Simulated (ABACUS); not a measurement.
**ZrO₂: 7 runs along one coordinate**

System: ZrO₂ (Fm-3m, 3 atoms in the cell).
Method: Kohn-Sham DFT of a periodic cell, PBE, PseudoDojo NC SR 0.4.1 PBE standard, no spin polarisation (ABACUS 3.10.1).

The 7 runs differ only in the geometry, by an even scaling of the cell at fixed fractional positions. The structure derives from a Materials Project entry.

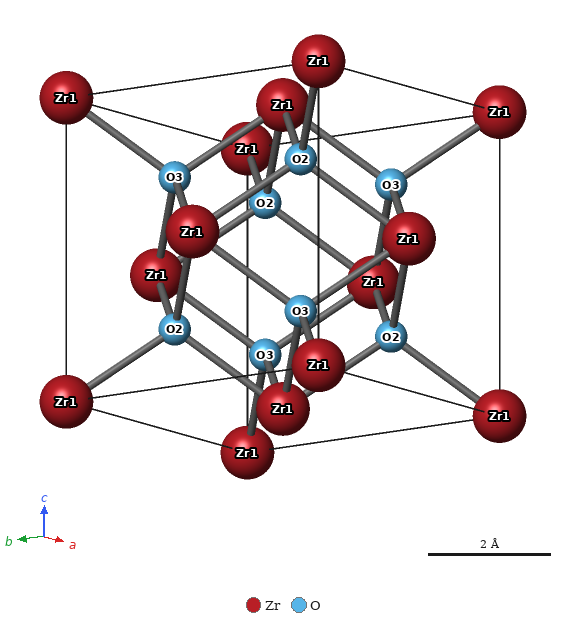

Figure 1. The structure of run 4 (ball-and-stick view of the cell 4 times as large as that of the calculation, set on its symmetry axes, seen at an oblique angle; atoms are numbered from 1 in the order of the input).

**The input of run 4**
```
INPUT_PARAMETERS
suffix              ZrO2
calculation         scf
basis_type          lcao
pseudo_dir          ./
orbital_dir         ./
symmetry            1
dft_functional      pbe
ecutwfc             100
pseudo_rcut         10
nspin               1
nbands              16
ks_solver           genelpa
smearing_method     fd
smearing_sigma      0.00367493
scf_thr             1e-07
scf_nmax            100
mixing_type         broyden
mixing_beta         0.7
cal_force           1
cal_stress          1
out_mul             1
```

**File STRU of run 4**
```
ATOMIC_SPECIES
Zr 91.2240 Zr.upf
O 15.9990 O.upf

NUMERICAL_ORBITAL
Zr_confined-atom_8au_4s3p3d1f.orb
O_confined-atom_6au_3s3p2d1f.orb

LATTICE_CONSTANT
1.8897261246

LATTICE_VECTORS
0.0000000000 2.5450727058 2.5450727058
2.5450727058 0.0000000000 2.5450727058
2.5450727058 2.5450727058 0.0000000000

ATOMIC_POSITIONS
Direct

Zr
0.0
1
0.0000000000 0.0000000000 0.0000000000 1 1 1

O
0.0
2
0.7500000000 0.7500000000 0.7500000000 1 1 1
0.2500000000 0.2500000000 0.2500000000 1 1 1
```

**File KPT of run 4**
```
K_POINTS
0
Gamma
9 9 9 0 0 0
```

Command:
```bash
OMP_NUM_THREADS=1 mpirun -np 4 abacus > log
```

Run 3 differs from it as follows:
```diff
-0.0000000000 2.5450727058 2.5450727058
-2.5450727058 0.0000000000 2.5450727058
-2.5450727058 2.5450727058 0.0000000000
+0.0000000000 2.5279911663 2.5279911663
+2.5279911663 0.0000000000 2.5279911663
+2.5279911663 2.5279911663 0.0000000000
```

**Results, with one run withheld**

| run | volume per atom (Å³) | free energy per atom, from the lowest run given (meV) | pressure (GPa) | gap on the mesh (eV) |
| --- | --- | --- | --- | --- |
| 1 | 10.331 | 53.42 | 21.91 | 3.56 |
| 2 | 10.551 | 27.96 | 15.30 | 3.50 |
| 3 | 10.770 | ? | ? | ? |
| 4 | 10.990 | 2.05 | 3.97 | 3.39 |
| 5 | 11.210 | 0.00 | −0.87 | 3.33 |
| 6 | 11.430 | 4.24 | −5.23 | 3.28 |
| 7 | 11.650 | 14.13 | −9.16 | 3.22 |

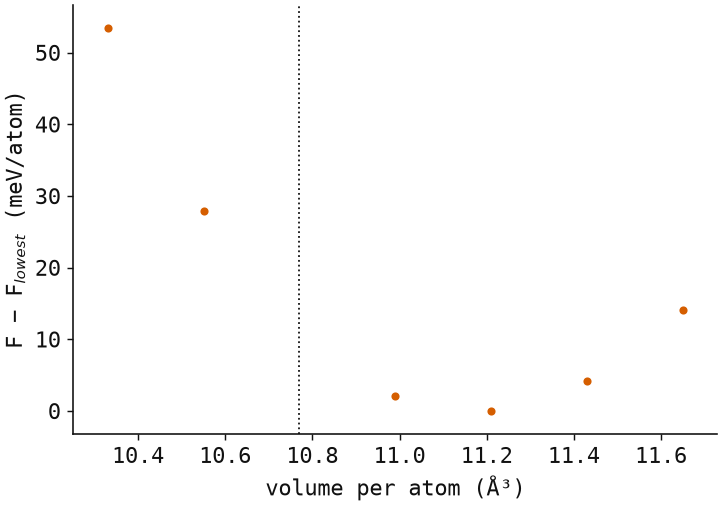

Figure 2. Free energy per atom of the runs given; the dotted line marks run 3.

Fit the runs given and predict run 3.

A cubic polynomial in V^(−2/3) (the Birch–Murnaghan form), fitted to the 6 runs given, misses them by at most 0.03 meV per atom. With x = V^(−2/3) − 0.20205 Å⁻², it reads F = 1.5937 + 1787.1 x + 4.6745e+05 x² + 3.5695e+05 x³ (meV per atom). At run 3 it gives 11.16 meV per atom, and the run itself gives 11.13. The slope of the fit gives a pressure −dF/dV of 9.35 GPa there, and the run prints 9.34 GPa. The fit has its minimum at 11.169 Å³ per atom, where V d²F/dV² gives 238 GPa: the bulk modulus at this level, since symmetry fixes the shape and the positions. The gap on the mesh goes, without turning, from 3.56 eV in run 1 to 3.22 eV in run 7; run 3 has 3.45 eV. These are gaps of this functional on this mesh, which can miss the band edges; they aren't the measured gap.

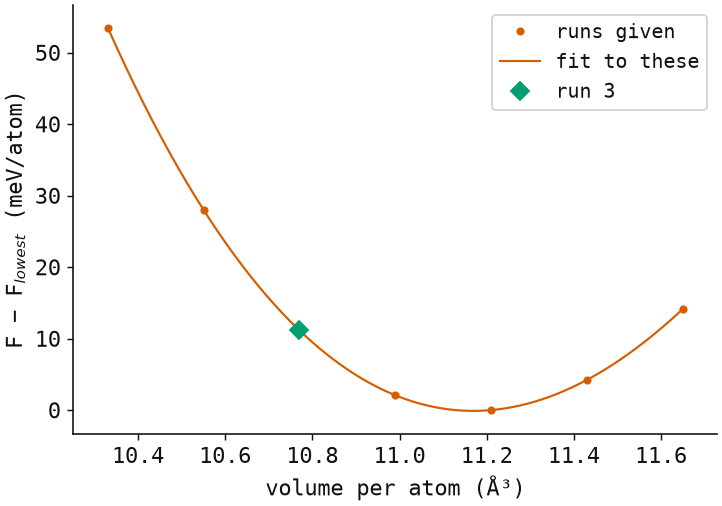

Figure 3. The fit and the withheld run.

**Some lines of the output (run 3)**
```
[...]
 E_Fermi        1.1040459492         15.0213157633
 E_Fermi        1.1138759256         15.1550594527
 E_Fermi        1.0246541083         13.9411343524
 E_Fermi        1.0993187385         14.9569987621
 E_Fermi        1.1028603623         15.0051850252
 E_Fermi        1.1032677389         15.0107276683
 E_Fermi        1.1032945457         15.0110923944
 E_Fermi        1.1032821906         15.0109242940
 E_KS(sigma->0) -167.8045909815      -2283.0985879072
 E_Fermi        1.1032817249         15.0109179585
 final etot is -2283.0985879 eV
 EFERMI = 15.010917958 eV
 TOTAL-PRESSURE: 93.423775 KBAR
 !FINAL_ETOT_IS -2283.0985879072159150 eV
```

Notes: Points of doubt noted for this run: home made orbitals.

Wall times with 3 atoms in the input: PBE equation of state (6 runs), 14 to 18 s each; PBE single point, 15 s. They ran on 4 MPI ranks of AMD EPYC 9B14 (Zen 4). This isn't a like-for-like benchmark. The hosts were shared with other jobs, which can slow a run.
